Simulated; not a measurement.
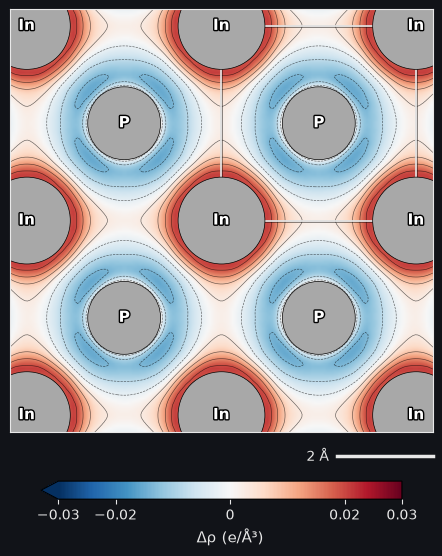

InP. Difference of the valence pseudo-densities of two functionals at the same geometry, on the (011) plane of the calculation cell: LDA less r2SCAN.

Both computed with an electronic-structure code (plane waves, PAW), on the same k-point mesh. Grey discs cover the atomic cores.

```
In P
1.0
     0.00000    2.85500    2.85500
     2.85500    0.00000    2.85500
     2.85500    2.85500    0.00000
In P
1 1
Direct
  0.00000 0.00000 0.00000
  0.50000 0.50000 0.50000
```

### What does the difference map show?

Against r2SCAN, LDA gives more density around In (+0.018 e/Å³ on average at 1.1 Å from the nucleus), less density around P (−0.011 e/Å³ on average at 0.9 Å from the nucleus), less density in the space between the atoms (−0.002 e/Å³ on average) and a change of −0.005 e/Å³ at the midpoint of In–P.

Of two timed runs behind this (inputs of 2 atoms), the shorter took 4.3 s of wall time and the longer 9.6 s, on one thread (processor not recorded). The program was a development build.
